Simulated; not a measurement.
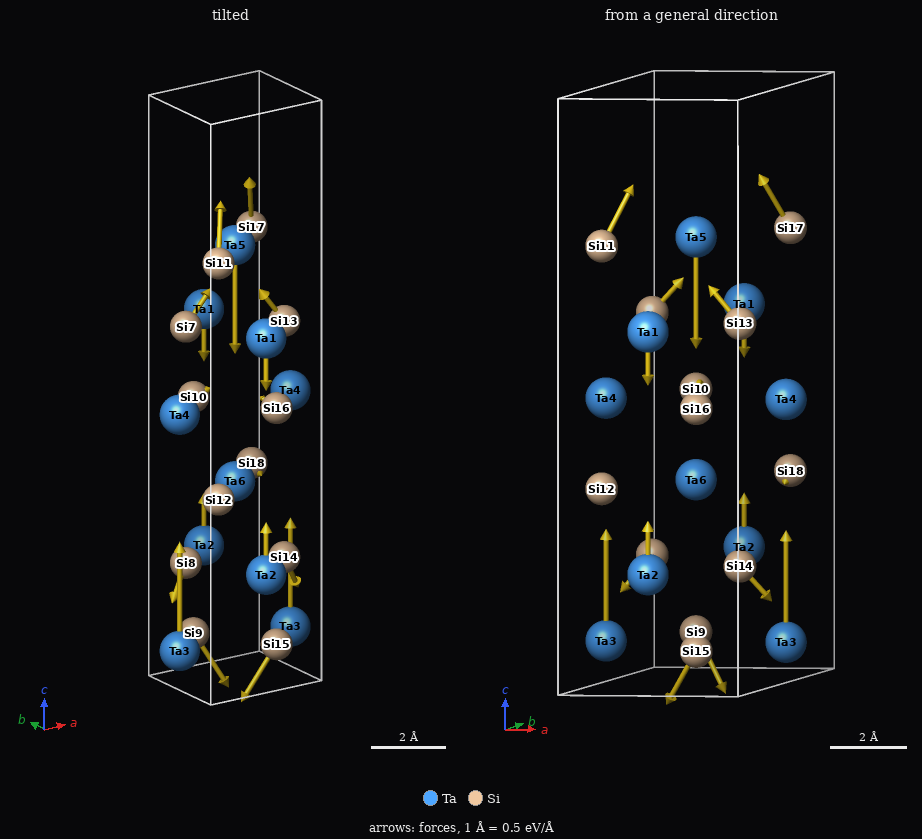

Structure drawing (spheres-only), viewed slightly off an axis and from a general direction. The lines enclose the simulation cell; boundary atoms appear with their images. The arrows are the computed forces on the atoms.

System: TaSi2. Results below were computed with an electronic-structure code, DFT r2SCAN, scalar-relativistic, plane waves, PAW; the settings were a 500 eV plane-wave basis, k-point mesh 9×9×3, Gaussian smearing of 0.15 eV, no spin polarisation.

Are the forces small enough to call this converged?

No. The atoms still feel forces of up to about 1.3 eV/Å, far above a usual threshold of 0.01 to 0.03 eV/Å.

Find the atom with the largest force.

Ta3 and Ta5, about 1.3 eV/Å.

Starting structure: a structure as deposited in the Crystallography Open Database. The crystal was then opened or pressed together across a cut. A calculation with the program used it as input.

Run time: a run of the r2SCAN single point behind this (18 atoms in its input) needed 2.3 min on 2 threads of Arm Neoverse V2, with a peak memory of 1.8 GiB. The host was shared with other jobs. The program was a development build.
